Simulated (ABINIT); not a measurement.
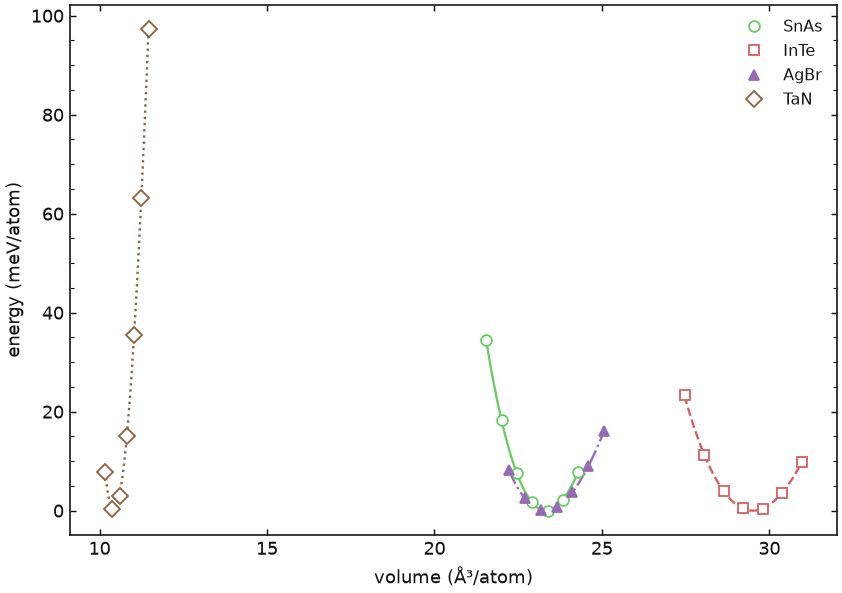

The figure shows the energy against volume, with one curve for each compound, for AgBr, InTe, SnAs and TaN (all in space group Fm-3m (No. 225)).

Computed with ABINIT 10.8.3: plane-wave DFT, no spin polarisation; energies at scaled volumes of the given cell, shape and fractions fixed, counted from the fit's minimum, third-order Birch-Murnaghan fit. Level: AM05.

- occupations: Fermi–Dirac
- smearing width: 0.05 eV
- potentials: JTH PAW PBE v2.0

Settings that differ: SnAs: wave cutoff 599 eV, k mesh 8×8×8; InTe: wave cutoff 463 eV, k mesh 8×8×8; AgBr: wave cutoff 463 eV, k mesh 8×8×8; TaN: wave cutoff 680 eV, k mesh 10×10×10.

Limits of the calculation: pressures at fixed basis lie under the slope of the energies; the cutoff is too low for a sound stress, which is left out (InTe, TaN).

The computed values:

SnAs:
```
volume (Å³/atom)  energy (meV/atom)
           21.54              34.46
           22.00              18.26
           22.46               7.56
           22.92               1.66
           23.38               0.01
           23.84               2.21
           24.29               7.88
```

InTe:
```
volume (Å³/atom)  energy (meV/atom)
           27.46              23.27
           28.05              11.27
           28.63               4.04
           29.22               0.46
           29.80               0.40
           30.39               3.63
           30.97               9.85
```

AgBr:
```
volume (Å³/atom)  energy (meV/atom)
           22.23               8.15
           22.70               2.51
           23.17               0.10
           23.64               0.66
           24.12               3.71
           24.59               8.97
           25.06              16.07
```

TaN:
```
volume (Å³/atom)  energy (meV/atom)
           10.16               7.77
           10.38               0.26
           10.60               3.02
           10.81              15.09
           11.03              35.43
           11.25              63.12
           11.46              97.36
```

Time and hardware: 4 timed runs behind this (AM05 equation of state; inputs of 2 atoms) took 1.9 to 3.3 min of wall time each, on one thread of Arm Neoverse V1 or Arm Neoverse V2. Launch command: `abinit run.abi > log 2>&1`. The hosts were shared with other jobs, which can slow a run.
